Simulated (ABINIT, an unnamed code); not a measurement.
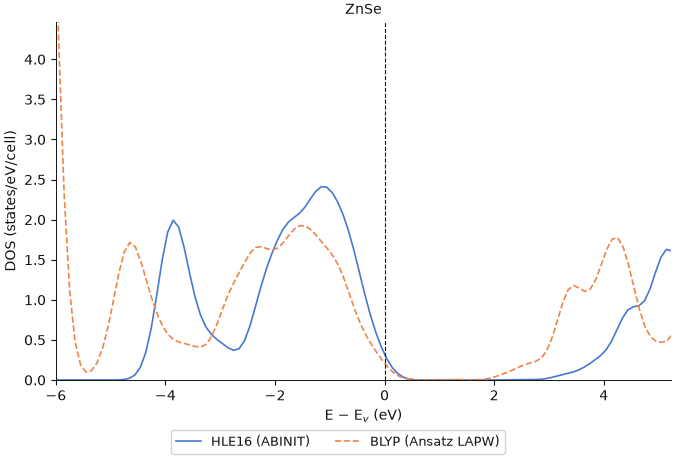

Total densities of states of zincblende ZnSe, space group F-43m (No. 216), 2 atoms in the primitive cell (cubic a = 5.668 Å), by two methods on the same cell. The DOS curves are built from the levels of the k mesh with Gaussians 0.55 eV wide, which also blur the band edges; ripples of that width can come from the mesh. Each is counted from its own valence-band top.

Q: What changes from one method to the other?

A: HLE16 (ABINIT) gives a gap of 2.55 eV and BLYP (unnamed-code LAPW) gives a gap of 1.23 eV.

Settings. HLE16 (ABINIT): JTH PAW PBE v2.0, no spin polarisation, no spin-orbit coupling, 8×8×8 k mesh, 544 eV cutoff, Fermi-Dirac smearing of 0.05 eV (ABINIT 10.8.3 (patched build)). BLYP (unnamed-code LAPW): all-electron LAPW, no spin polarisation, no spin-orbit coupling, 8×8×8 k mesh, Fermi-Dirac smearing of 0.05 eV (unnamed code).

Gaps are the smallest over all k points computed. The two runs differ in program as well. Spin-orbit coupling is left out, which matters for Se. LDA, GGA and most meta-GGA functionals understate gaps. HLE16 (ABINIT): the potentials were made for a functional far from this one. HLE16 (ABINIT): the potentials were made for another functional.

Wall times with 2 atoms in the input: BLYP band structure in the unnamed code, 16 s on one thread of Arm Neoverse V2. The hosts were shared, and the unnamed code was a development build.
